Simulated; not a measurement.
System: CaF₂, space group Fm-3m (No. 225).

The given structure:
```xyz
12
Lattice="5.4208 0.0000 0.0000 0.0000 -5.4208 0.0000 0.0000 0.0000 -5.4208" Properties=species:S:1:pos:R:3 pbc="T T T"
Ca    0.0000    0.0000    0.0000
Ca    2.7104   -2.7104    0.0000
Ca    2.7104    0.0000   -2.7104
Ca    0.0000   -2.7104   -2.7104
F     1.3552   -1.3552   -1.3552
F     4.0656   -4.0656   -1.3552
F     4.0656   -1.3552   -4.0656
F     1.3552   -4.0656   -4.0656
F     4.0656   -4.0656   -4.0656
F     1.3552   -1.3552   -4.0656
F     1.3552   -4.0656   -1.3552
F     4.0656   -1.3552   -1.3552
```

How it was computed, with an electronic-structure code: one atom of a crystal moved along a line, all else fixed, by plane-wave density functional theory with PAW datasets, free energies less that of the undisturbed cell; scalar-relativistic. Level: PBEsol, no spin polarisation.

```json
{"setting": "wave cutoff", "value": "420 eV"}
{"setting": "k mesh", "value": "4×4×4"}
{"setting": "occupations", "value": "Gaussian"}
{"setting": "smearing width", "value": "0.05 eV"}
{"setting": "k shift", "value": "(0, 0, 0) (mesh steps)"}
{"setting": "start", "value": "relaxed"}
{"setting": "moved atom", "value": "5"}
{"setting": "direction", "value": "(0.7071, 0.7071, 0) (Cartesian unit vector)"}
```

The points at displacement −0.36, −0.18, 0.09, 0.27 and 0.45 follow from computed ones by symmetry.

Predict the energy change and force along the direction (sum over moved atoms) against displacement. The displacement runs from −0.45 Å to 0.45 Å.

The energy rises on both sides of the starting structure, which is therefore the lowest of these points. The energy change is 0.5791 eV/cell at displacement −0.450 Å and 0.5791 eV/cell at 0.450 Å; the lowest computed point is at displacement 0.000 Å (0.0000 eV/cell). The force along the direction (sum over moved atoms) falls from 2.89 eV/Å at displacement −0.450 Å to −2.89 eV/Å at 0.450 Å, and changes sign near 0.000 Å. The harmonic force constant k (E = k x²/2 near the start) is 5 eV/Å².

```csv
displacement (Å),energy change (eV/cell),force along the direction (sum over moved atoms) (eV/Å)
-0.450,0.5791,2.89
-0.360,0.3542,2.13
-0.270,0.1919,1.49
-0.180,0.0830,0.94
-0.090,0.0204,0.46
0.000,0.0000,0.00
0.090,0.0204,-0.46
0.135,0.0462,-0.69
0.180,0.0830,-0.94
0.225,0.1313,-1.21
0.270,0.1919,-1.49
0.315,0.2659,-1.80
0.360,0.3542,-2.13
0.405,0.4582,-2.49
0.450,0.5791,-2.89
```

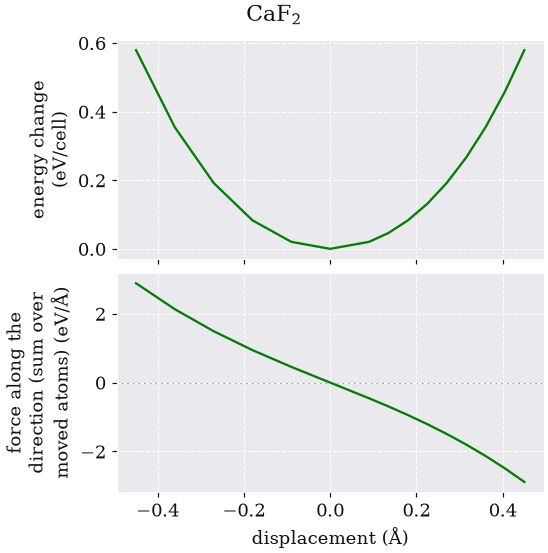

Time and hardware: 10 of the runs behind this (PBEsol single point; inputs of 12 atoms) needed 1.9 to 6.5 s of wall time each (median 5 s), on one thread of AMD EPYC 9R45 (Zen 5). Launch command: `dft run input.yaml --threads 1 --pin off --max-ram 2560MiB --backend cpu --events-out ev --progress --plain --runs-dir out`. The hosts were shared, so the times are rough. The program was a development build.
